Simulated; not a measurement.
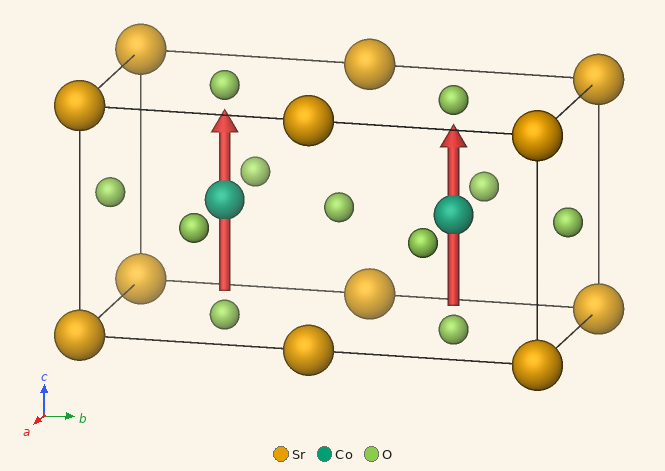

The structure above is drawn in spheres-only style and viewed slightly off an axis. The outline marks the simulation cell. Arrows are the site magnetic moments above 0.25 μB (those induced on non-metal atoms are left out); longer means larger, and red and blue are up and down (without spin-orbit coupling the axis itself is arbitrary).

This is the lowest state found for SrCoO3. Calculation details: DFT, PAW plane waves, r2SCAN+U; a kinetic-energy cutoff of 500 eV, k-points on a 6×3×6 grid, Methfessel-Paxton smearing of 0.038 eV, U_eff = 6.40 eV on Co d, collinear spins.

Q: Describe the spin arrangement.

A: Parallel main moments (within this cell). Site moments: 2 Co +2.1 μB. The net spin moment of the whole cell is 2.0 μB, including what lies between the atoms and on sites without an arrow.

About the cell: it is a structure as deposited in the Crystallography Open Database, scaled to 97.5 % of the listed volume, and it is unrelaxed. An electronic-structure calculation with the program was run on it.

At this level of theory the cell isn't at rest (compressed, at 12 GPa), so its distances can differ from those at equilibrium, the more so the softer the solid, and its magnetic state may change on relaxation.

Timing: the run behind this (10 atoms in its input) took 2.3 min of wall time on 2 threads (processor not recorded). The program was a development build.
